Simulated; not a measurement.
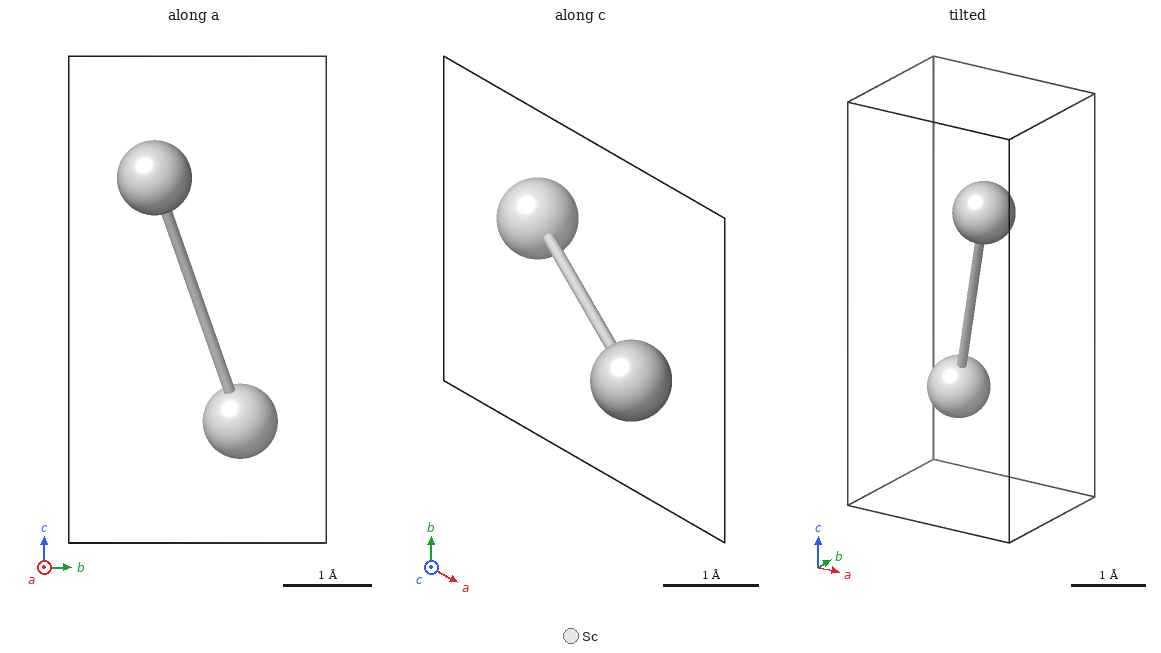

Drawn in the ball-and-stick manner and seen along the a axis, along the c axis and slightly off an axis. The edges of the conventional unit cell are marked.

The element is scandium. It belongs to space group P6_3/mmc (No. 194) and has a primitive hexagonal lattice. This arrangement goes by the name hexagonal close-packed (Mg type). The cell holds two atoms. About every Sc there are twelve Sc in an anticuboctahedral arrangement at about 3.4 Å. The bonds build a three-dimensional framework.

Provenance: a structure as deposited in the Crystallography Open Database. The cell was then strained or its atoms displaced on purpose. The program was used for an electronic-structure calculation on it.

At this level of theory the cell isn't at rest (stretched, at -7 GPa), so its distances can differ from those at equilibrium, the more so the softer the solid.

Cost: the PBEsol single point behind this (2 atoms in its input) needed 13 s of wall time on one thread (processor not recorded). The program was a development build.
